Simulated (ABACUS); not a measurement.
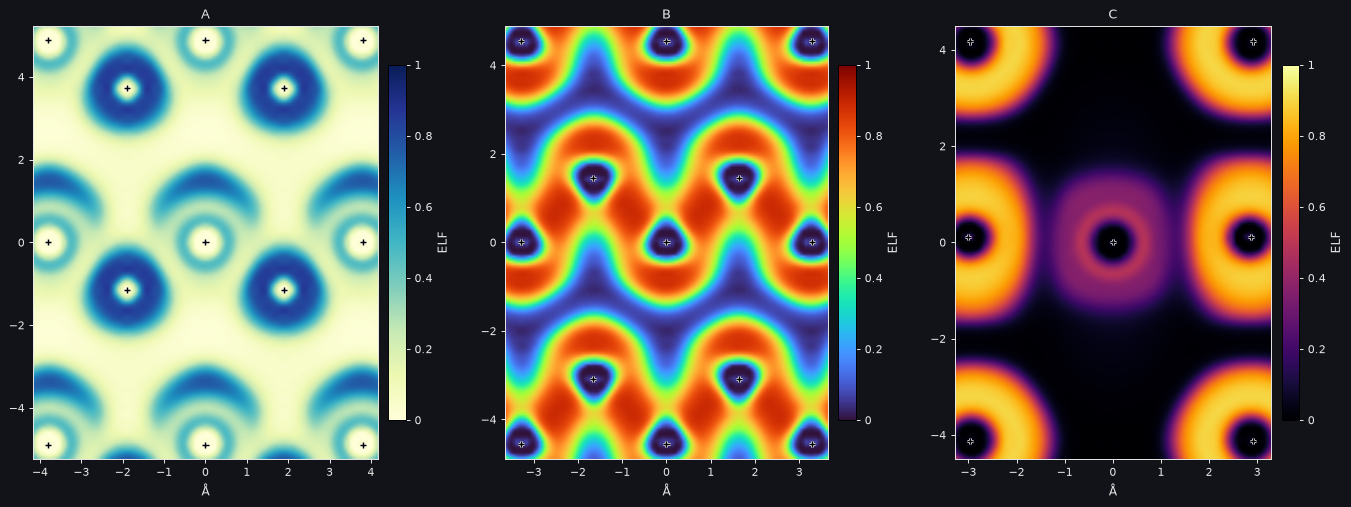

The ELF of 3 systems, each on a plane through atoms (crosses mark nuclei in the plane).

Theory: Kohn-Sham DFT of a periodic cell, PBEsol, PseudoDojo NC SR 0.4.1 PBEsol standard (ABACUS).

System 1: SnO, the (100) plane of the conventional cell. Space group P4/nmm; a cell that goes back to a database of computed crystals (as listed there, or changed since), not necessarily the ambient phase.

```xyz
4
Lattice="3.8137 0.0000 0.0000 0.0000 3.8137 0.0000 0.0000 0.0000 4.8869" Properties=species:S:1:pos:R:3 pbc="T T T"
Sn    1.9068    0.0000    3.7367
Sn    0.0000    1.9068    1.1502
O     0.0000    0.0000    0.0000
O     1.9068    1.9068    0.0000
```

System 2: CsPbBr3, the (11̄0) plane of the conventional cell. Space group P1; changed on purpose from its base cell (atoms moved at random by about 0.05 A).

System 3: P, the (001) plane of the conventional cell. Space group P1; a structure from a database of computed crystals, not necessarily the ambient phase; changed on purpose from its base cell (atoms moved at random by about 0.05 A); not relaxed (largest force 1.4 eV/Å).

```
CELL_PARAMETERS angstrom
3.29549 0.00000 0.00000
0.00000 0.00000 -4.54364
-1.64774 5.46504 0.00000
ATOMIC_POSITIONS crystal
P 0.10718 0.40676 0.19456
P 0.90635 0.58590 0.81212
P 0.40672 0.90650 0.81491
P 0.58277 0.09405 0.18210
```

Which map belongs to which system?

Panel A is system 1, SnO: the plane holds Sn and O. Sn–O (2.23 Å): the ELF peaks at about 0.85 in the valence shell of O, 0.6 Å from its nucleus, and is about 0.20 at the midpoint: no localised pair shows between them. Panel B is system 3, P: the plane holds P. P–P (2.20 Å): the ELF peaks at about 0.90 between the atoms: a covalent bond. Panel C is system 2, CsPbBr3: the plane holds Pb, Cs and Br. Pb–Br (2.87 Å): the ELF is about 0.25 at the midpoint.

Wall times: PBEsol band structure (4 atoms), 13 s on 4 MPI ranks of AMD EPYC 9R45 (Zen 5); PBEsol single point (2 runs, 4 to 5 atoms), 29 to 71 s each on 4 MPI ranks of Intel Xeon 6975P-C (Granite Rapids). Launch command of the longest: `OMP_NUM_THREADS=1 mpirun -np 4 abacus > log`. This isn't a like-for-like benchmark. The hosts were shared with other jobs.
